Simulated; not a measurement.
**Single-point calculation, with input and output: Al$_{2}$O$_{3}$ (part 1 of 2)**

Al$_{2}$O$_{3}$ (R3m, 60 atoms in the cell), computed with DFT PBE, scalar-relativistic, plane waves, PAW, no spin polarisation.

The structure derives from a Materials Project entry.

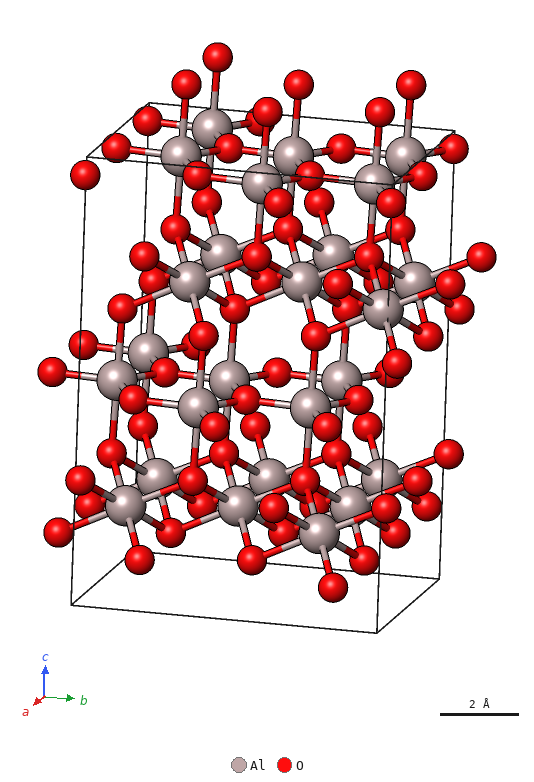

The input geometry (ball-and-stick view of the cell of the calculation, seen slightly off an axis; bonded neighbours outside the cell are drawn too). An atom can appear more than once, as a periodic image. Near neighbours in the periodic cell (some may lie outside the picture): Al has 6 O at 1.96 to 1.98 Å; Al has 5 O at 1.73 to 1.96 Å; O has 3 Al at 1.73 Å; O has 4 Al at 1.92 to 1.98 Å.

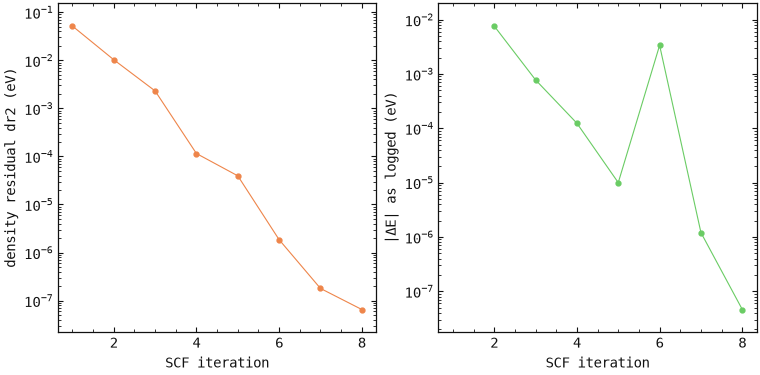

Convergence of the self-consistent field: density residual dr2 and size of the energy change against the SCF iteration. The residual falls at every step.

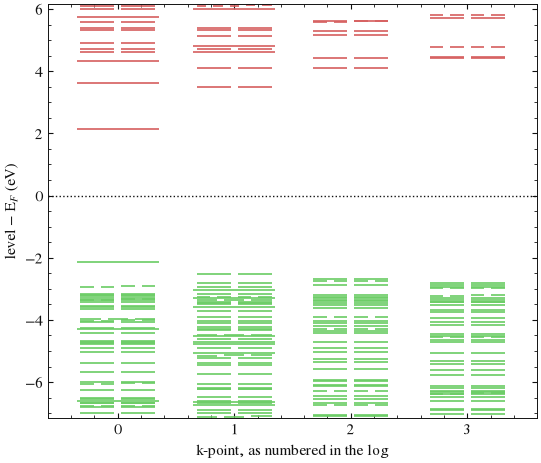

Kohn–Sham levels near the Fermi level (dotted) at the few k-points that the log prints; levels within 0.02 eV of each other stand side by side. Among these points the highest filled and lowest empty levels are 4.30 eV apart, which is the gap on the mesh.

The input that produced these results follows, with the program's output.

### The input
```yaml
crystal:
  lattice:
    - [-3.001686, -5.199075, -1.0e-06]
    - [7.504216, -2.599537, 0.0]
    - [0.0, 1.733025, 11.533428]
  atoms:
    - { symbol: Al, position: [0.336275, 0.13451, 0.210591] }
    - { symbol: Al, position: [0.836275, 0.13451, 0.210591] }
    - { symbol: Al, position: [0.669609, 0.467844, 0.210593] }
    - { symbol: Al, position: [0.752942, 0.301177, 0.710592] }
    - { symbol: Al, position: [0.169609, 0.467844, 0.210593] }
    - { symbol: Al, position: [0.252942, 0.301177, 0.710592] }
    - { symbol: Al, position: [0.002942, 0.801177, 0.210592] }
    - { symbol: Al, position: [0.086275, 0.63451, 0.710591] }
    - { symbol: Al, position: [0.502942, 0.801177, 0.210592] }
    - { symbol: Al, position: [0.586275, 0.63451, 0.710591] }
    - { symbol: Al, position: [0.419609, 0.967844, 0.710593] }
    - { symbol: Al, position: [0.919609, 0.967844, 0.710593] }
    - { symbol: Al, position: [0.127808, 0.051123, 0.460109] }
    - { symbol: Al, position: [0.627808, 0.051123, 0.460109] }
    - { symbol: Al, position: [0.461142, 0.384457, 0.460111] }
    - { symbol: Al, position: [0.544475, 0.21779, 0.96011] }
    - { symbol: Al, position: [0.961142, 0.384457, 0.460111] }
    - { symbol: Al, position: [0.044475, 0.21779, 0.96011] }
    - { symbol: Al, position: [0.794475, 0.71779, 0.46011] }
    - { symbol: Al, position: [0.877808, 0.551123, 0.960109] }
    - { symbol: Al, position: [0.294475, 0.71779, 0.46011] }
    - { symbol: Al, position: [0.377808, 0.551123, 0.960109] }
    - { symbol: Al, position: [0.211142, 0.884457, 0.960111] }
    - { symbol: Al, position: [0.711142, 0.884457, 0.960111] }
    - { symbol: O, position: [0.404928, 0.161971, 0.457741] }
    - { symbol: O, position: [0.904928, 0.161971, 0.457741] }
    - { symbol: O, position: [0.738262, 0.495305, 0.457743] }
    - { symbol: O, position: [0.821595, 0.328638, 0.957742] }
    - { symbol: O, position: [0.238262, 0.495305, 0.457743] }
    - { symbol: O, position: [0.321595, 0.328638, 0.957742] }
    - { symbol: O, position: [0.071595, 0.828638, 0.457742] }
    - { symbol: O, position: [0.154928, 0.661971, 0.957741] }
    - { symbol: O, position: [0.571595, 0.828638, 0.457742] }
    - { symbol: O, position: [0.654928, 0.661971, 0.957741] }
    - { symbol: O, position: [0.488262, 0.995305, 0.957743] }
    - { symbol: O, position: [0.988262, 0.995305, 0.957743] }
    - { symbol: O, position: [0.174115, 0.069646, 0.626814] }
    - { symbol: O, position: [0.674115, 0.069646, 0.626814] }
    - { symbol: O, position: [0.507448, 0.402979, 0.626813] }
    - { symbol: O, position: [0.590782, 0.236313, 0.126815] }
    - { symbol: O, position: [0.007448, 0.402979, 0.626813] }
    - { symbol: O, position: [0.090782, 0.236313, 0.126815] }
    - { symbol: O, position: [0.840782, 0.736313, 0.626815] }
    - { symbol: O, position: [0.924115, 0.569646, 0.126814] }
    - { symbol: O, position: [0.340782, 0.736313, 0.626815] }
    - { symbol: O, position: [0.424115, 0.569646, 0.126814] }
    - { symbol: O, position: [0.257448, 0.902979, 0.126813] }
    - { symbol: O, position: [0.757448, 0.902979, 0.126813] }
    - { symbol: O, position: [0.080623, 0.032249, 0.290242] }
    - { symbol: O, position: [0.580623, 0.032249, 0.290242] }
    - { symbol: O, position: [0.413956, 0.365582, 0.290241] }
    - { symbol: O, position: [0.49729, 0.198916, 0.790243] }
    - { symbol: O, position: [0.913956, 0.365582, 0.290241] }
    - { symbol: O, position: [0.99729, 0.198916, 0.790243] }
    - { symbol: O, position: [0.74729, 0.698916, 0.290243] }
    - { symbol: O, position: [0.830623, 0.532249, 0.790242] }
    - { symbol: O, position: [0.24729, 0.698916, 0.290243] }
    - { symbol: O, position: [0.330623, 0.532249, 0.790242] }
    - { symbol: O, position: [0.163956, 0.865582, 0.790241] }
    - { symbol: O, position: [0.663956, 0.865582, 0.790241] }
basis:
  ecutwfc: 420
  fft_grid_basis: typed
kpoints:
  mp_grid: { grid: [2, 2, 1] }
hamiltonian:
  xc: pbe
  pseudopotentials: { kind: paw }
scf:
  occupations: { method: gaussian, width: 0.05 }
output:
  forces: true
  stress: false
  eigenvalues: true
  bader: false
  write_density: true
  volumetric_format: npy
```

Launch command:
```bash
dft run input.yaml --threads 4 --pin off --max-ram 10240MiB --backend cpu --events-out ev --progress --plain --runs-dir out
```

### Log
```
Warning: the atoms were moved onto the symmetric positions of the space group found under crystal.symmetry.tolerance 1.0e-5 (fractional; no operation is sought that the atoms, as they stand in a round, miss by more than twice it, and no atom is moved by as much as it), and the run uses the moved positions. Before a round's move an operation carried an atom to 2.33e-5 Å from where it should land, the largest such distance. Atom 0 (counting from 0) moved farthest, by 1.17e-5 Å; the longest move in fractions of the cell, of whichever atom, is 0.11 of the tolerance, in 1 round. To run the atoms as typed, lower crystal.symmetry.tolerance until the operations that they miss are no longer found, or set crystal.symmetry.detect: false (a key that needs symmetry detection or time reversal refuses this as the deck is read). The positions used, in the order of the run's atom list: position: [0.33627533333333337, 0.13451033333333334, 0.21059200000000003]; position: [0.8362753333333334, 0.13451033333333334, 0.21059200000000003]; position: [0.6696086666666666, 0.46784366666666666, 0.21059200000000003]; position: [0.752942, 0.301177, 0.710592]; position: [0.16960866666666663, 0.46784366666666666, 0.21059200000000003]; position: [0.252942, 0.301177, 0.710592]; position: [0.002942, 0.801177, 0.210592]; position: [0.08627533333333337, 0.6345103333333334, 0.710592]; position: [0.502942, 0.801177, 0.210592]; position: [0.5862753333333334, 0.6345103333333334, 0.710592]; position: [0.41960866666666663, 0.9678436666666667, 0.710592]; position: [0.9196086666666666, 0.9678436666666667, 0.710592]; position: [0.1278083333333333, 0.05112333333333339, 0.46010999999999996]; position: [0.6278083333333333, 0.05112333333333339, 0.46010999999999996]; position: [0.4611416666666667, 0.3844566666666667, 0.46011]; position: [0.544475, 0.21779, 0.96011]; position: [0.9611416666666667, 0.3844566666666667, 0.46011]; position: [0.044475, 0.21779, 0.96011]; position: [0.794475, 0.71779, 0.46011]; position: [0.8778083333333333, 0.5511233333333334, 0.96011]; position: [0.294475, 0.71779, 0.46011]; position: [0.3778083333333333, 0.5511233333333334, 0.96011]; position: [0.21114166666666673, 0.8844566666666667, 0.96011]; position: [0.7111416666666667, 0.8844566666666667, 0.96011]; position: [0.40492833333333333, 0.16197133333333325, 0.457742]; position: [0.9049283333333333, 0.16197133333333325, 0.457742]; position: [0.7382616666666667, 0.49530466666666667, 0.45774200000000004]; position: [0.821595, 0.328638, 0.957742]; position: [0.23826166666666665, 0.49530466666666667, 0.45774200000000004]; position: [0.321595, 0.328638, 0.957742]; position: [0.071595, 0.828638, 0.457742]; position: [0.15492833333333333, 0.6619713333333332, 0.957742]; position: [0.571595, 0.828638, 0.457742]; position: [0.6549283333333333, 0.6619713333333332, 0.957742]; position: [0.48826166666666665, 0.9953046666666666, 0.957742]; position: [0.9882616666666666, 0.9953046666666666, 0.957742]; position: [0.174115, 0.069646, 0.626814]; position: [0.674115, 0.069646, 0.626814]; position: [0.5074483333333334, 0.4029793333333333, 0.626814]; position: [0.5907816666666666, 0.23631266666666662, 0.12681399999999998]; position: [0.00744833333333336, 0.4029793333333333, 0.626814]; position: [0.09078166666666665, 0.23631266666666662, 0.12681399999999998]; position: [0.8407816666666666, 0.7363126666666666, 0.626814]; position: [0.924115, 0.569646, 0.126814]; position: [0.34078166666666665, 0.7363126666666666, 0.626814]; position: [0.424115, 0.569646, 0.126814]; position: [0.2574483333333334, 0.9029793333333334, 0.126814]; position: [0.7574483333333334, 0.9029793333333334, 0.126814]; position: [0.080623, 0.032249, 0.290242]; position: [0.580623, 0.032249, 0.290242]; position: [0.4139563333333333, 0.3655823333333333, 0.290242]; position: [0.49728966666666663, 0.19891566666666666, 0.790242]; position: [0.9139563333333334, 0.3655823333333333, 0.290242]; position: [0.9972896666666666, 0.19891566666666666, 0.790242]; position: [0.7472896666666666, 0.6989156666666666, 0.290242]; position: [0.830623, 0.532249, 0.790242]; position: [0.24728966666666663, 0.6989156666666666, 0.290242]; position: [0.330623, 0.532249, 0.790242]; position: [0.16395633333333334, 0.8655823333333333, 0.790242]; position: [0.6639563333333334, 0.8655823333333333, 0.790242];
Engine: dft, aarch64-unknown-linux-gnu
Pseudopotentials: kind: paw
Pseudopotential: Al, paw, valence charge 3, recommended cutoff 420 eV (normal), Al.paw
Pseudopotential: O, paw, valence charge 6, recommended cutoff 420 eV (normal), O.paw
Functional definition: PBE
  parameter kappa = 0.804
  parameter beta = 0.06672455060314922
  exchange = pbe_x(kappa = kappa, mu = beta*pi^2/3)
  correlation = pbe_c(beta = beta)
Crystal: 60 atoms, lattice volume = 539.972 Å³
Basis set: ecut = 420 eV, 10503 PW (Γ), exchange–correlation on 90×108×160 points (8 copies of the dense FFT grid, shifted against one another)
Bands: 204, of which v1, the nominal top of the filled ones, is band 144 counted from 1 (143 counted from 0)
Symmetry: 12 space group operations
Space group: R3m (ITA 160), of the structure as read, at distance tolerance 8.1e-5 Å
k-points: 4
Non-local potential: Al, projectors of the file, l = 0: 2, l = 1: 2, l = 2: 1
Non-local potential: O, projectors of the file, l = 0: 2, l = 1: 2, l = 2: 1
PAW form: soft (Blöchl's): semilocal exchange-correlation on the pseudo side does not see the compensation charge
PAW one-centre angular grid: Al, 110 points (default); XC on 64 Gauss nodes
PAW one-centre angular grid: O, 110 points (default); XC on 64 Gauss nodes
Initial density: superposition of atomic densities (neutral atoms: chi_scale 0, normalization atom), corrected by the library's trained network
Initial wavefunctions: pseudopotential atomic-orbital guess
Functional: x = pbe(κ = 0.804, μ = 0.2195149727645171), c = pbe(β = 0.06672455060314922)
SCF iter   1: F=—  HF=-33411.731054 eV  |F-HF|=—  |Δ(HF+E_count)|=         —  Δρ=2.61e-3  dr2=5.18e-2  ethr=1.77e-3  ⟨swp⟩=6.0  Hψ=3633  notcnv=0  defer=133
preconditioner: auto → Resta (q_TF=auto, 2.457 Å⁻¹)  ε∞=3.6  [insulator: Δε(μ)=4.310 eV  Ē_g=16.810 eV  σ=0.050 eV  W_gap=1.00  n_scr=140 (ndim 8)  ℏωp=27.1 eV  f_vac=0.000  D(μ)=0.00/eV (n_scr^D=0)  ε∞_Penn≈3.6]
SCF iter   2: F=—  HF=-33411.723404 eV  |F-HF|=—  |Δ(HF+E_count)|=   7.65e-3  Δρ=1.27e-3  dr2=1.03e-2  ethr=1.80e-5  ⟨swp⟩=2.2  Hψ=1295  notcnv=0  defer=158
SCF iter   3: F=—  HF=-33411.724183 eV  |F-HF|=—  |Δ(HF+E_count)|=   7.79e-4  Δρ=5.25e-4  dr2=2.31e-3  ethr=3.57e-6  ⟨swp⟩=2.2  Hψ=984  notcnv=0  defer=14
automatic band count: iteration 3 solves 166 bands in place of 204: the levels show a gap, and the empty bands left out lie too high to hold charge; the band table lists the bands solved (type scf.n_extra_bands for more)
SCF iter   4: F=—  HF=-33411.724307 eV  |F-HF|=—  |Δ(HF+E_count)|=   1.24e-4  Δρ=1.58e-4  dr2=1.15e-4  ethr=8.03e-7  ⟨swp⟩=2.0  Hψ=1031  notcnv=0  defer=14
SCF iter   5: F=—  HF=-33411.724297 eV  |F-HF|=—  |Δ(HF+E_count)|=   1.00e-5  Δρ=1.06e-4  dr2=3.95e-5  ethr=3.98e-8  ⟨swp⟩=2.0  Hψ=1177  notcnv=0  defer=14
SCF iter   6: F=—  HF=-33411.720926 eV  |F-HF|=—  |Δ(HF+E_count)|=   3.37e-3  Δρ=2.39e-5  dr2=1.85e-6  ethr=1.37e-8  ⟨swp⟩=2.0  Hψ=1177  notcnv=0  defer=14
SCF iter   7: F=—  HF=-33411.720927 eV  |F-HF|=—  |Δ(HF+E_count)|=   1.20e-6  Δρ=6.44e-6  dr2=1.79e-7  ethr=6.41e-10  ⟨swp⟩=2.0  Hψ=1159  notcnv=0  defer=14
SCF iter   8: F=-33411.720927 eV  HF=-33411.720928 eV  |F-HF|=4.77e-8  |Δ(HF+E_count)|=   4.61e-8  Δρ=4.27e-6  dr2=6.52e-8  ethr=3.47e-11  ⟨swp⟩=11.0  Hψ=2901  notcnv=0
SCF 1 converged in 8 iterations: F = -33411.720927 eV  dr2 = 6.52e-8
  greatest PAW one-centre occupation: 0.865 electrons in one spin orbital (limit 2), on the O atom at site 35 (counted from 0), in its partial waves of l = 0
SCF converged after 8 iterations
Free energy (F): -33411.720927 eV
Harris-Foulkes:  -33411.720928 eV  (|F-HF|=4.77e-8)
Internal energy: -33411.720927 eV  (E = F + TS)
E sigma→0 (E₀):  -33411.720927 eV
Fermi energy:    10.003324 eV
--- Per-component energies (eV) ---
  E_band       = 242.062887
  E_kinetic    = 7087.473697
  E_local      = -12410.594793  (includes V_loc(G=0)·N_el)
  E_nonlocal   = 1953.279413
  E_hartree    = 4593.900675
  E_xc         = -3674.704923
  E_vxc        = -4172.405605  (∫ρ·V_xc dr)
  E_paw        = -16933.753300  (= ΣΔE_a)
  E_vpaw       = -1403.567629  (= ΣTr[D̂ρ^β])
  E_aug_tail   = 0.091326  (compensation charges beyond the density's cutoff)
  E_ewald      = -14027.413022
  E_smearing   = -0.000000  (= −TS)
  E_closure    = 0.000000  (closes the sum)
  Σ components = -33411.720927   (vs F -33411.720927, Δ=0.00e0)
```

Time and hardware: the run behind this (60 atoms in its input) took 7.6 s of wall time on 4 threads of Arm Neoverse V1, with a peak memory of 2.1 GiB. The host was shared, so the time is rough. The program was a development build.
